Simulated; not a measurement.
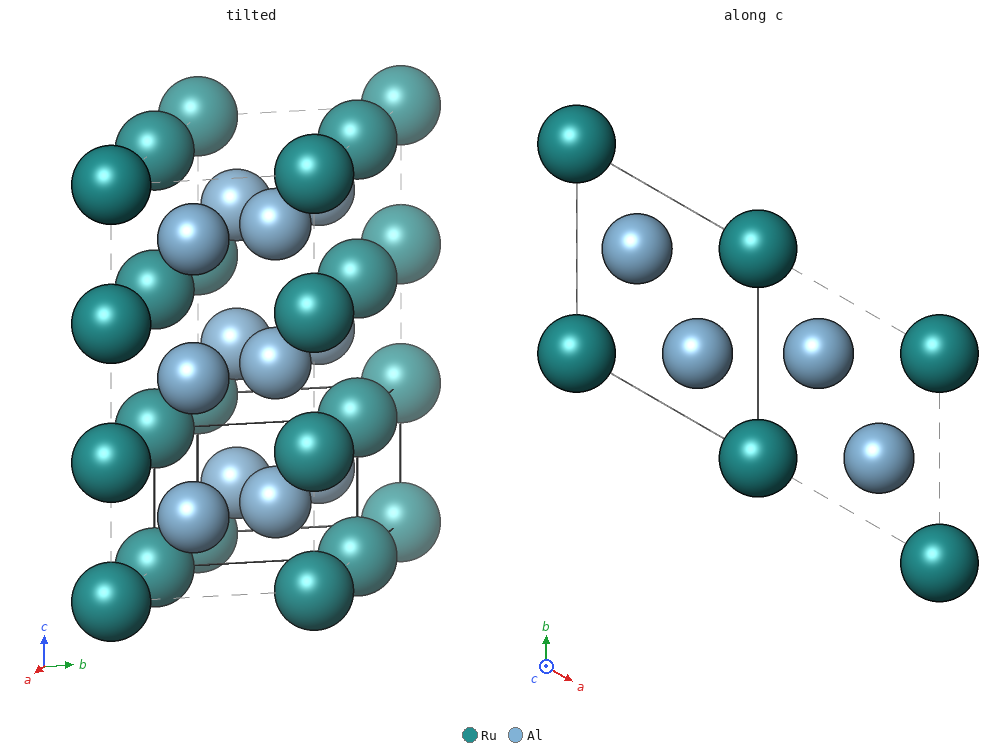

View slightly off an axis and along the c axis, drawn as a spheres-only model. Shown are 2×1×3 repeats of the conventional unit cell, one of them outlined in solid lines.

Explain the picture.

Formula: Al2Ru. The lattice is primitive hexagonal and the space group P6/mmm (No. 191). Among the common structure types it is AlB₂ type. Atoms per cell: 3 (2 Al, 1 Ru).

The structure was taken from a structure as deposited in the Crystallography Open Database, with elements exchanged, so it need not be a known form of the compound. The picture shows the end point of a geometry optimisation with DFT PBEsol, scalar-relativistic, plane waves, PAW.

Timing: the PBEsol cell relaxation behind this (3 atoms in its input) took 25 s of wall time on one thread of Arm Neoverse V2, with a peak memory of 0.37 GiB. The host was shared with other jobs. The program was a development build.
